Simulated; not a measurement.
Geometry relaxation of CsPbCl3

- system: CsPbCl3 (5 atoms in the cell)
- method: DFT, PBEsol, plane waves, PAW, no spin polarisation

The structure derives from an entry of the Crystallography Open Database. Figures and captions count atoms from 1; the log counts them from 0 in places.

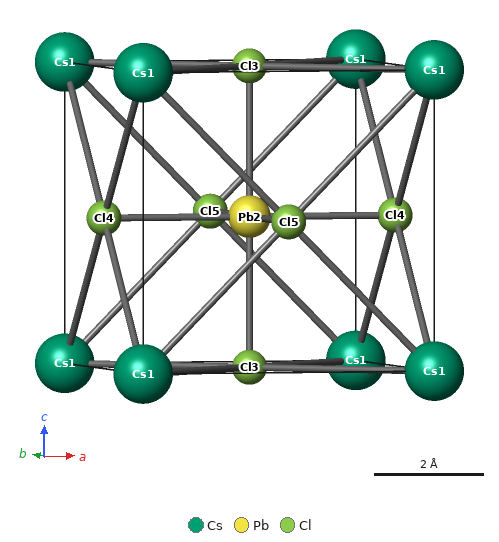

Figure 1. The starting structure (ball-and-stick view of the cell of the calculation, seen at an oblique angle; atoms are numbered from 1 in the order of the input).

The input
```yaml
crystal:
  lattice:
    - [5.577327, 0.0, 0.0]
    - [0.0, 5.577327, 0.0]
    - [0.0, 0.0, 5.577327]
  atoms:
    - { symbol: Cs, position: [0.0, 0.0, 0.0] }
    - { symbol: Pb, position: [0.5, 0.5, 0.5] }
    - { symbol: Cl, position: [0.5, 0.5, 0.0] }
    - { symbol: Cl, position: [0.0, 0.5, 0.5] }
    - { symbol: Cl, position: [0.5, 0.0, 0.5] }
  symmetry: { tolerance: 0.0003 }
kpoints:
  mp_grid: { grid: [3, 3, 3], shift: [0, 0, 0] }
magnetization:
  spin_polarized: false
scf:
  occupations: { method: fermi_dirac }
  mixing: { preconditioner: ldos }
hamiltonian:
  pseudopotentials: { kind: paw }
  xc: pbesol
basis:
  ecutwfc: 420
output:
  forces: true
  stress: true
  eigenvalues: true
relax:
  max_steps: 40
  cell: {}
```

Run on 1 thread of Arm Neoverse V1, 24 GiB of memory available, shared host.

Launch command:
```bash
dft run input.yaml --threads 1 --pin off --max-ram 2560MiB --backend cpu --events-out ev --progress --plain --runs-dir out
```

What the program printed
```
Engine: dft, aarch64-unknown-linux-gnu
Pseudopotentials: kind: paw
Pseudopotential: Cs, paw, valence charge 9, recommended cutoff 420 eV (normal), Cs.paw
Pseudopotential: Pb, paw, valence charge 14, recommended cutoff 420 eV (normal), Pb.paw
Pseudopotential: Cl, paw, valence charge 7, recommended cutoff 420 eV (normal), Cl.paw
Functional definition: PBEsol
  exchange = pbesol_x
  correlation = pbesol_c
Crystal: 5 atoms, lattice volume = 173.492 Å³
Basis set: ecut = 420 eV, 3407 PW (Γ), exchange–correlation on 80×80×80 points (8 copies of the dense FFT grid, shifted against one another)
Bands: 27, of which v1, the nominal top of the filled ones, is band 22 counted from 1 (21 counted from 0)
Symmetry: 48 space group operations
Space group: Pm-3m (ITA 221), of the structure as read, at distance tolerance 1.7e-3 Å
k-points: 4 of 27
Non-local potential: Cs, projectors of the file, l = 0: 3, l = 1: 2, l = 2: 2, l = 3: 2
Non-local potential: Pb, projectors of the file, l = 0: 2, l = 1: 2, l = 2: 2, l = 3: 2
Non-local potential: Cl, projectors of the file, l = 0: 2, l = 1: 2, l = 2: 2
PAW form: soft (Blöchl's): semilocal exchange-correlation on the pseudo side does not see the compensation charge
PAW frozen core: Cs, regenerated for the run's functional, and the local potential with it (the file was generated under x = pbe(κ = 0.804, μ = 0.2195149727645171), c = pbe(β = 0.06672455060314922))
PAW frozen core: Pb, regenerated for the run's functional, and the local potential with it (the file was generated under x = pbe(κ = 0.804, μ = 0.2195149727645171), c = pbe(β = 0.06672455060314922))
PAW frozen core: Cl, regenerated for the run's functional, and the local potential with it (the file was generated under x = pbe(κ = 0.804, μ = 0.2195149727645171), c = pbe(β = 0.06672455060314922))
PAW one-centre angular grid: Cs, 194 points (default); XC on 64 Gauss nodes
PAW one-centre angular grid: Pb, 590 points (default); XC on 64 Gauss nodes
PAW one-centre angular grid: Cl, 110 points (default); XC on 64 Gauss nodes
Initial density: superposition of atomic densities (neutral atoms: chi_scale 0, normalization atom), corrected by the library's trained network
Initial wavefunctions: pseudopotential atomic-orbital guess
Functional: x = pbesol(κ = 0.804, μ = 0.12345679012345678), c = pbesol(β = 0.046)
SCF iter   1: F=—  HF=-20530.738198 eV  |F-HF|=—  |Δ(HF+E_count)|=         —  Δρ=4.13e-3  dr2=4.42e-2  ethr=1.77e-3  ⟨swp⟩=6.5  Hψ=539  notcnv=0
SCF iter   2: F=—  HF=-20530.750636 eV  |F-HF|=—  |Δ(HF+E_count)|=   1.24e-2  Δρ=5.30e-3  dr2=7.72e-2  ethr=1.00e-4  ⟨swp⟩=2.2  Hψ=224  notcnv=0  defer=1
SCF iter   3: F=—  HF=-20530.724300 eV  |F-HF|=—  |Δ(HF+E_count)|=   2.63e-2  Δρ=4.90e-4  dr2=4.93e-4  ethr=1.00e-4  ⟨swp⟩=2.5  Hψ=184  notcnv=0  defer=1
SCF iter   4: F=—  HF=-20530.724132 eV  |F-HF|=—  |Δ(HF+E_count)|=   1.68e-4  Δρ=8.07e-5  dr2=9.97e-6  ethr=1.12e-6  ⟨swp⟩=2.0  Hψ=221  notcnv=0
SCF iter   5: F=—  HF=-20530.724119 eV  |F-HF|=—  |Δ(HF+E_count)|=   1.26e-5  Δρ=1.38e-5  dr2=2.94e-7  ethr=2.27e-8  ⟨swp⟩=3.2  Hψ=214  notcnv=0
SCF iter   6: F=-20530.724119 eV  HF=-20530.724119 eV  |F-HF|=4.65e-9  |Δ(HF+E_count)|=   3.79e-9  Δρ=1.81e-6  dr2=3.73e-9  ethr=2.27e-10  ⟨swp⟩=8.5  Hψ=516  notcnv=0
SCF 1 converged in 6 iterations: F = -20530.724119 eV  dr2 = 3.73e-9
  greatest PAW one-centre occupation: 0.982 electrons in one spin orbital (limit 2), on the Pb atom at site 1 (counted from 0), in its partial waves of l = 2
relax step   1: F+E_penalty+E_count = -20530.72411911 eV  Δ(F+E_penalty+E_count) = +0.000e0 eV  max|allowed force component| = 4.282e-29 eV/Å  Δτ_max = 0.0000 Å  P = +0.266 GPa  Ω = 173.492 Å³  (6 SCF iters, dr2 threshold 1.00e-7 eV, accepted)
Crystal: 5 atoms, lattice volume = 174.667 Å³
Initial density: handed on by an earlier stage of this run
Initial wavefunctions: those handed on with the density
iter 1 solved again at ethr=5.59e-7 eV; its pass at ethr=3.10e-3 eV (dr2=2.46e-4 eV) is discarded
SCF iter   1: F=—  HF=-20530.725453 eV  |F-HF|=—  |Δ(HF+E_count)|=         —  Δρ=1.72e-4  dr2=1.31e-4  ethr=5.59e-7  ⟨swp⟩=3.0  Hψ=639  notcnv=0
SCF iter   2: F=—  HF=-20530.725463 eV  |F-HF|=—  |Δ(HF+E_count)|=   1.08e-5  Δρ=2.59e-4  dr2=2.07e-4  ethr=2.97e-7  ⟨swp⟩=2.5  Hψ=199  notcnv=0
SCF iter   3: F=—  HF=-20530.725392 eV  |F-HF|=—  |Δ(HF+E_count)|=   7.13e-5  Δρ=4.89e-5  dr2=5.28e-6  ethr=2.97e-7  ⟨swp⟩=2.5  Hψ=185  notcnv=0
SCF iter   4: F=-20530.725390 eV  HF=-20530.725391 eV  |F-HF|=3.84e-8  |Δ(HF+E_count)|=   1.72e-6  Δρ=4.63e-6  dr2=5.19e-8  ethr=4.03e-10  ⟨swp⟩=5.5  Hψ=573  notcnv=0
SCF 2 converged in 4 iterations: F = -20530.725390 eV  dr2 = 5.19e-8
relax step   2: F+E_penalty+E_count = -20530.72539047 eV  Δ(F+E_penalty+E_count) = -1.271e-3 eV  max|allowed force component| = 1.089e-28 eV/Å  Δτ_max = 0.0000 Å  P = +0.091 GPa  Ω = 174.667 Å³  energy of the carried Pulay correction = -3.495e-5 eV  (4 SCF iters, dr2 threshold 1.78e-7 eV, accepted)
Crystal: 5 atoms, lattice volume = 175.280 Å³
iter 1 solved again at ethr=1.65e-7 eV; its pass at ethr=3.10e-3 eV (dr2=7.27e-5 eV) is discarded
SCF iter   1: F=—  HF=-20530.725586 eV  |F-HF|=—  |Δ(HF+E_count)|=         —  Δρ=8.96e-5  dr2=3.65e-5  ethr=1.65e-7  ⟨swp⟩=3.0  Hψ=646  notcnv=0
SCF iter   2: F=—  HF=-20530.725580 eV  |F-HF|=—  |Δ(HF+E_count)|=   6.75e-6  Δρ=1.37e-4  dr2=5.79e-5  ethr=8.30e-8  ⟨swp⟩=2.5  Hψ=200  notcnv=0
SCF iter   3: F=—  HF=-20530.725558 eV  |F-HF|=—  |Δ(HF+E_count)|=   2.22e-5  Δρ=2.57e-5  dr2=1.48e-6  ethr=8.30e-8  ⟨swp⟩=2.5  Hψ=186  notcnv=0
SCF iter   4: F=—  HF=-20530.725549 eV  |F-HF|=—  |Δ(HF+E_count)|=   8.32e-6  Δρ=2.62e-6  dr2=1.63e-8  ethr=4.68e-11  ⟨swp⟩=5.5  Hψ=592  notcnv=0
SCF iter   5: F=-20530.725549 eV  HF=-20530.725549 eV  |F-HF|=3.38e-10  |Δ(HF+E_count)|=   6.59e-9  Δρ=3.33e-7  dr2=1.39e-10  ethr=3.70e-11  ⟨swp⟩=3.0  Hψ=407  notcnv=0
SCF 3 converged in 5 iterations: F = -20530.725549 eV  dr2 = 1.39e-10
relax step   3: F+E_penalty+E_count = -20530.72554921 eV  Δ(F+E_penalty+E_count) = -1.587e-4 eV  max|allowed force component| = 3.090e-30 eV/Å  Δτ_max = 0.0000 Å  P = +0.002 GPa  Ω = 175.280 Å³  energy of the carried Pulay correction = -5.308e-5 eV  (5 SCF iters, dr2 threshold 2.06e-8 eV, accepted)
Initial wavefunctions: pseudopotential atomic-orbital guess (no wavefunctions were taken with the density)
iter 1 solved again at ethr=2.22e-7 eV; its pass at ethr=3.10e-3 eV (dr2=9.77e-5 eV) is discarded
SCF iter   1: F=—  HF=-20530.725626 eV  |F-HF|=—  |Δ(HF+E_count)|=         —  Δρ=6.32e-6  dr2=1.37e-8  ethr=2.22e-7  ⟨swp⟩=3.0  Hψ=853  notcnv=0
eigensolver tolerance schedule: the retry pair's looser diagonalisation over-reported the residual by 7109.02 of it (diagonalisation noise at 1.04 of the residual, at the tolerance the schedule requests for it); recorded, not acted on — ethr = c·dr2/N_el stays at c = 1.0e-1
SCF iter   2: F=—  HF=-20530.725598 eV  |F-HF|=—  |Δ(HF+E_count)|=   2.82e-5  Δρ=1.87e-6  dr2=4.10e-9  ethr=3.12e-11  ⟨swp⟩=3.5  Hψ=276  notcnv=0
SCF iter   3: F=—  HF=-20530.725598 eV  |F-HF|=—  |Δ(HF+E_count)|=   1.94e-9  Δρ=4.02e-7  dr2=2.07e-10  ethr=9.32e-12  ⟨swp⟩=2.0  Hψ=183  notcnv=0
SCF iter   4: F=-20530.725598 eV  HF=-20530.725598 eV  |F-HF|=2.91e-11  |Δ(HF+E_count)|=  1.31e-10  Δρ=8.32e-8  dr2=2.40e-11  ethr=1.00e-12  ⟨swp⟩=7.0  Hψ=517  notcnv=0
SCF 4 converged in 4 iterations: F = -20530.725598 eV  dr2 = 2.40e-11
relax step   4: F+E_penalty+E_count = -20530.72559791 eV  Δ(F+E_penalty+E_count) = -4.870e-5 eV  max|allowed force component| = 9.230e-30 eV/Å  Δτ_max = 0.0000 Å  P = +0.002 GPa  Ω = 175.280 Å³  stress off target by 2.01e-3 GPa  SCF on the basis re-selected at this cell (its energy is not comparable with the rows above)  (4 SCF iters)
```

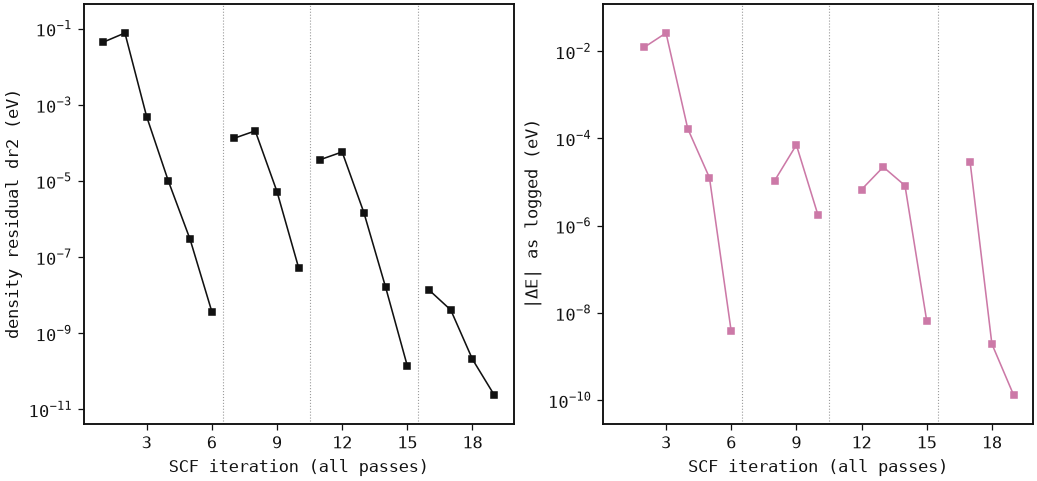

Figure 2. Convergence of the self-consistent field: density residual dr2 and size of the energy change against the SCF iteration. The dotted lines part the SCF passes of the relaxation: geometry steps, rejected trials and re-solves on a re-selected basis. The passes take 6, 4, 5 and 4 iterations.

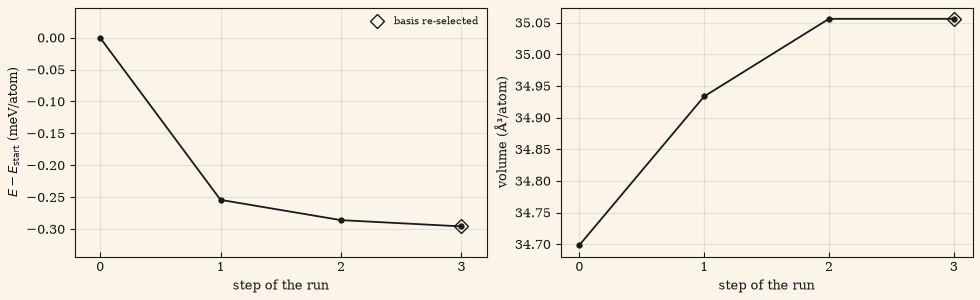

Figure 3. Progress of the relaxation, step by step (the first geometry is step 0 here and step 1 in the log). Over 2 geometry steps the energy falls by 0.3 meV per atom. All forces vanish by symmetry, so only the cell relaxes. The pressure goes from 0.27 to 0.00 GPa. The atoms keep their places relative to the cell (all moves are under 0.005 Å). The volume changes by +1.0 %, with a = b = c 5.577 → 5.596 Å (+0.3 %). Among the contacts that change: Cs1–Cl3 3.944 → 3.957 Å, Pb2–Cl3 2.789 → 2.798 Å. The space group stays Pm-3m (No. 221). A last SCF at the same geometry on a re-selected plane-wave basis shifts the energy by next to nothing (0.0 meV per atom). (Atoms are counted from 1 in the order of the input.)

```
basis re-selected at this cell: Δ(F+E_penalty+E_count) = -4.870e-5 eV, ΔP = +0.000 GPa vs the last step (what re-selecting the basis moved, of the pressure what is left beyond the Pulay correction that the steps carried, after the strain that the cell walked since its last selection, with what the two solves' SCF thresholds leave and, on support functions, any second-order correction that the steps lacked; it is no measure of the basis error at this ecutwfc). This SCF's stress stands 2.01e-3 GPa from its target on what of the cell is left free (relax.cell.stress_tol is 5.00e-2 GPa) and its largest allowed force component is 9.23e-30 eV/Å (relax.f_tol is 1.00e-2 eV/Å): within both
SCF converged after 4 iterations
Free energy (F): -20530.725598 eV
Harris-Foulkes:  -20530.725598 eV  (|F-HF|=2.91e-11)
Internal energy: -20530.725598 eV  (E = F + TS)
E sigma→0 (E₀):  -20530.725598 eV
Fermi energy:    4.814083 eV
--- Per-component energies (eV) ---
  E_band       = -236.082704
  E_kinetic    = 911.387864
  E_local      = -2663.815686  (includes V_loc(G=0)·N_el)
  E_nonlocal   = 470.230204
  E_hartree    = 1006.679112
  E_xc         = -710.369156
  E_vxc        = -623.577569  (∫ρ·V_xc dr)
  E_paw        = -17161.433480  (= ΣΔE_a)
  E_vpaw       = -343.665910  (= ΣTr[D̂ρ^β])
  E_aug_tail   = 0.000329  (compensation charges beyond the density's cutoff)
  E_ewald      = -2383.846358
  E_core_change = 0.441573  (= ΣΔE_core)
  E_smearing   = -0.000000  (= −TS)
  E_closure    = -0.000000  (closes the sum)
  Σ components = -20530.725598   (vs F -20530.725598, Δ=0.00e0)
--- Forces (eV/Å), atoms counted from 1 ---
  atom   1  Cs     0.00000000     0.00000000     0.00000000
  atom   2  Pb     0.00000000     0.00000000    -0.00000000
  atom   3  Cl    -0.00000000    -0.00000000     0.00000000
  atom   4  Cl    -0.00000000     0.00000000     0.00000000
  atom   5  Cl     0.00000000     0.00000000    -0.00000000
  max |Σ_I F_I| component: 1.70e-29 eV/Å
--- Stress (GPa, compression-positive) ---
        0.002014       0.000000       0.000000
        0.000000       0.002014       0.000000
        0.000000       0.000000       0.002014
  P = ⅓ Tr σ = 0.0020 GPa (0.020 kbar)
--- Band table (eV) ---
  k-point 0: bands = ["-17.2871", "-12.6984", "-12.6984", "-12.4300", "-12.4300", "-12.4300", "-11.1297", "-10.2144", "-10.2144", "-4.0704", "-4.0704", "-4.0704", "-2.5839", "-0.6887", "-0.6887", "-0.6887", "1.3944", "1.3944", "1.3944", "1.5049", "1.5049", "1.5049", "7.2647", "8.2471", "8.2471", "9.1419", "9.1419"]
  k-point 1: bands = ["-17.2854", "-12.6982", "-12.6152", "-12.4312", "-12.4312", "-12.4300", "-10.9856", "-10.5044", "-10.2128", "-4.0576", "-4.0527", "-4.0527", "-3.4030", "-0.6340", "-0.6340", "0.6689", "1.3038", "1.3180", "1.3180", "1.4195", "1.4195", "1.8603", "7.7312", "8.3749", "8.9044", "8.9974", "9.3189"]
  k-point 2: bands = ["-17.2839", "-12.6596", "-12.5617", "-12.4324", "-12.4312", "-12.4312", "-10.8792", "-10.5695", "-10.3858", "-4.0823", "-4.0678", "-4.0453", "-4.0391", "-0.5433", "0.5390", "0.6437", "1.0821", "1.2477", "1.2953", "1.3912", "1.6974", "2.3572", "7.3944", "7.4899", "8.9484", "9.0619", "9.3332"]
  k-point 3: bands = ["-17.2825", "-12.5616", "-12.5616", "-12.4324", "-12.4324", "-12.4324", "-10.8134", "-10.5657", "-10.5657", "-4.6240", "-4.1010", "-4.1010", "-4.0711", "0.6356", "0.6356", "0.7097", "0.9465", "0.9465", "1.6731", "1.6731", "1.7160", "2.7583", "6.9426", "6.9426", "7.1731", "9.0929", "9.7123"]
--- Relaxed structure (3 steps of the walk, 3 accepted, 1 SCFs on fresh bases) ---
  F+E_penalty+E_count = -20530.72559791 eV   max|allowed force component| = 9.230e-30 eV/Å   (the final SCF, on the basis selected at the relaxed cell)
  cell:  # Å, volume = 175.2799 Å³
    - [5.59642489150934, -6.319457630020618e-35, -1.6049416203226964e-34]
    - [-1.9158990592602191e-34, 5.59642489150934, 0.0]
    - [-9.62964972193618e-35, 0.0, 5.59642489150934]
  atoms:
    - { symbol: Cs, position: [3.812843762890469e-36, -2.517915693427565e-37, 1.0341439447813117e-37] }
    - { symbol: Pb, position: [0.5, 0.5, 0.5] }
    - { symbol: Cl, position: [0.5, 0.5, -9.891811651787977e-38] }
    - { symbol: Cl, position: [-1.2229876224597906e-36, 0.5, 0.5] }
    - { symbol: Cl, position: [0.5, 1.0791067252723659e-37, 0.5] }
```

Trajectory as extended XYZ (Å, eV, eV/Å), 4 frames, from step=1 to step=4
```
5
Lattice="5.5773 0.0000 0.0000 0.0000 5.5773 0.0000 0.0000 0.0000 5.5773" Properties=species:S:1:pos:R:3:forces:R:3 step=1 energy=-20530.72412 pressure_GPa=0.27
Cs    0.0000    0.0000    0.0000    0.0000   0.0000   0.0000
Pb    2.7887    2.7887    2.7887    0.0000   0.0000   0.0000
Cl    2.7887    2.7887    0.0000    0.0000   0.0000   0.0000
Cl    0.0000    2.7887    2.7887    0.0000   0.0000   0.0000
Cl    2.7887    0.0000    2.7887    0.0000   0.0000   0.0000
5
Lattice="5.5899 0.0000 0.0000 0.0000 5.5899 0.0000 0.0000 0.0000 5.5899" Properties=species:S:1:pos:R:3:forces:R:3 step=2 energy=-20530.72539 pressure_GPa=0.09
Cs    0.0000    0.0000    0.0000    0.0000   0.0000   0.0000
Pb    2.7949    2.7949    2.7949    0.0000   0.0000   0.0000
Cl    2.7949    2.7949    0.0000    0.0000   0.0000   0.0000
Cl    0.0000    2.7949    2.7949    0.0000   0.0000   0.0000
Cl    2.7949    0.0000    2.7949    0.0000   0.0000   0.0000
5
Lattice="5.5964 0.0000 0.0000 0.0000 5.5964 0.0000 0.0000 0.0000 5.5964" Properties=species:S:1:pos:R:3:forces:R:3 step=3 energy=-20530.72555 pressure_GPa=0.00
Cs    0.0000    0.0000    0.0000    0.0000   0.0000   0.0000
Pb    2.7982    2.7982    2.7982    0.0000   0.0000   0.0000
Cl    2.7982    2.7982    0.0000    0.0000   0.0000   0.0000
Cl    0.0000    2.7982    2.7982    0.0000   0.0000   0.0000
Cl    2.7982    0.0000    2.7982    0.0000   0.0000   0.0000
5
Lattice="5.5964 0.0000 0.0000 0.0000 5.5964 0.0000 0.0000 0.0000 5.5964" Properties=species:S:1:pos:R:3:forces:R:3 step=4 energy=-20530.72560 pressure_GPa=0.00
Cs    0.0000    0.0000    0.0000    0.0000   0.0000   0.0000
Pb    2.7982    2.7982    2.7982    0.0000   0.0000   0.0000
Cl    2.7982    2.7982    0.0000    0.0000   0.0000   0.0000
Cl    0.0000    2.7982    2.7982    0.0000   0.0000   0.0000
Cl    2.7982    0.0000    2.7982    0.0000   0.0000   0.0000
```

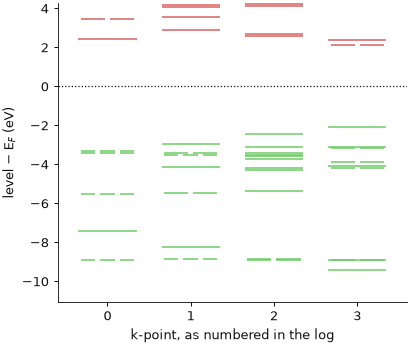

Figure 4. Kohn–Sham levels near the Fermi level (dotted) at the few k-points that the log prints; levels within 0.02 eV of each other stand side by side. Among these points the highest filled and lowest empty levels are 4.18 eV apart, which is the gap on the mesh.

Summary

- outcome: converged
- space group (tolerance 0.01 Å): Pm-3m (221)
- electrons treated: 44
- free energy: −20530.7256 eV
- Fermi energy: 4.814 eV
- gap on the k-point mesh: 4.18 eV
- pressure: 0.00 GPa
- final volume: 175.28 Å³
- largest force (length of the vector) at the end: under 0.001 eV/Å
- final cell: a = 5.596 Å, b = 5.596 Å, c = 5.596 Å, α = 90.00°, β = 90.00°, γ = 90.00°
- wall time: 7.9 s
- peak memory: 0.39 GiB

Remarks

Settings noted for this run: scf.mixing.preconditioner set to ldos. Spin–orbit coupling is left out, which matters for Pb.
